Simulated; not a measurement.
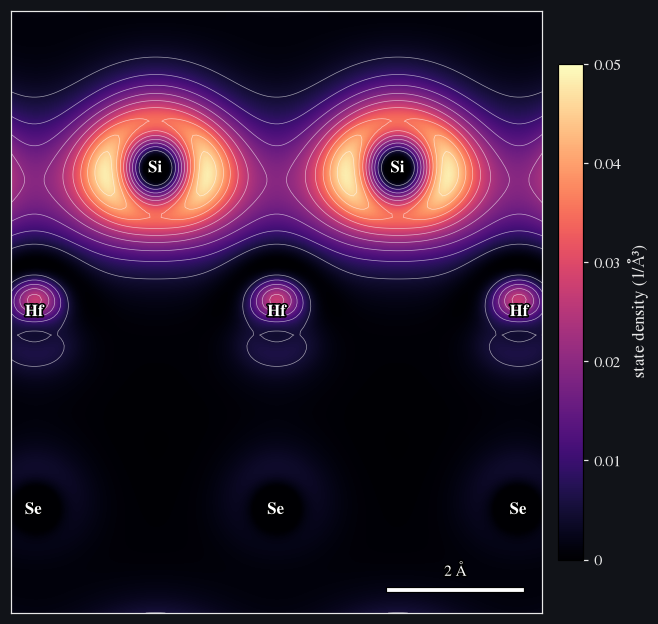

*HfSiSe. Density of the Kohn–Sham states from −12.3 to −8.2 eV about the Fermi level (the lower third of the occupied valence band), scaled to one electron a cell: a map on the (010) plane of the conventional cell.*

Space group P4/nmm; not relaxed (largest force 0.6 eV/Å); the calculation finds a residual pressure of about −2 GPa at this fixed cell.

These are results of DFT r2SCAN, scalar-relativistic, plane waves, PAW, not measurements.

Core electrons are frozen (PAW), so the fields are smoothed inside the atomic spheres.

### Describe these states.

Projected on a minimal set of atomic orbitals (Löwdin), they are Si 3s (50 %), Si 3p (25 %) and Hf 5d (10 %).
In space (atomic cells sized by Bader volumes) the density divides as Si about 85 %, Hf about 10 % and Se little.
It nearly vanishes midway along the shortest Hf–Se contact.

The run took 20 s on 2 threads of Intel(R) Xeon(R) Processor @ 2.70GHz (shared host), peak memory 0.76 GiB.
